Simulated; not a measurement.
System: BaSrO2, space group R-3m, 4 atoms in the primitive cell, relaxed with r2SCAN; a = 3.776 Å, c = 18.621 Å (hexagonal axes). Starting point: PBE, built-in PAW set soft_1, no spin polarisation, no spin-orbit coupling, 4×4×4 k mesh, 420 eV cutoff, fixed occupations. Many-body step: G0W0 with empty bands 228, screening cutoff 120 eV and frequency treatment contour deformation.

In PBE the smallest gap over these k points is 2.64 eV, with direct gaps of 2.64 eV at F, 3.94 eV at Γ and 3.99 eV at L.

**What does G0W0 give?**

Over the k points that were corrected, the smallest gap goes from 2.64 eV in PBE (direct at F) to 3.89 eV in G0W0 (direct at F), a change of +1.25 eV (+47 %). Counted from the valence top, the lowest empty level moves by +1.25 eV at F, +1.21 eV at Γ and +1.37 eV at L; over the 11 points that were corrected the shifts run from +1.21 to +1.48 eV: a spread of 0.27 eV on a mean of 1.36 eV, so one scissor shift describes this level only roughly. The quasiparticle weight (renormalisation factor) lies between 0.73 and 0.83 for the top filled and first empty levels.

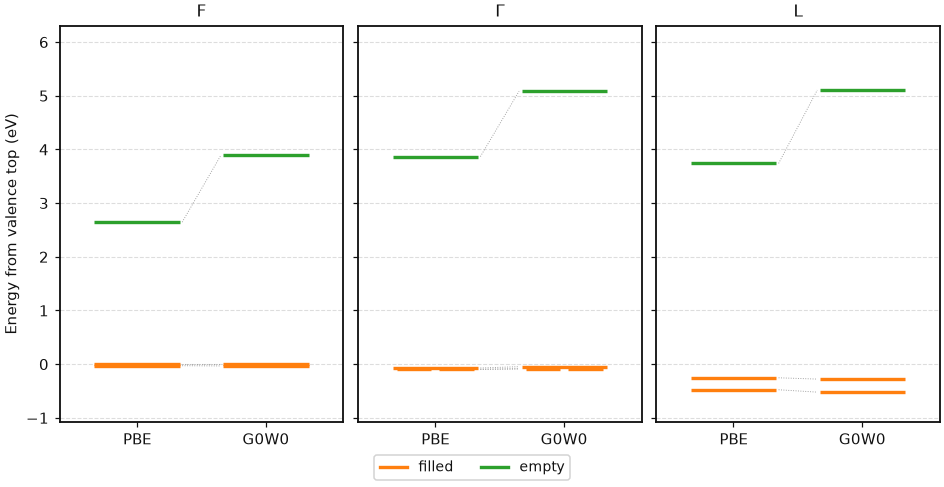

Levels at F, Γ and L in PBE and in G0W0, each set counted from its own valence top. Degenerate partners of corrected states are drawn at the same energy. In reduced coordinates of the cell that was run, F is (0.5, 0.5, 0) and L is (0.5, 0, 0).

```
k point  PBE direct gap (eV)  G0W0 direct gap (eV)
      F                 2.64                  3.89
      Γ                 3.94                  5.13
      L                 3.99                  5.38
```

The k mesh is coarse (spacing up to 0.49 Å⁻¹), so the values aren't converged. The cell comes from a database of computed structures, and whether it is the stable form of this composition wasn't checked. Bands, cutoffs and mesh are finite, so these values aren't at the basis limit.

Timing: the run behind this (4 atoms in its input) took 4.1 min on 2 threads of Arm Neoverse N1, with a peak memory of 0.58 GiB. The command was `dft run input.yaml --threads 2 --pin off --max-ram 2211MiB --backend cpu --events-out ev --progress --plain --runs-dir out`. The host was shared, so the time is rough. The program was a development build.
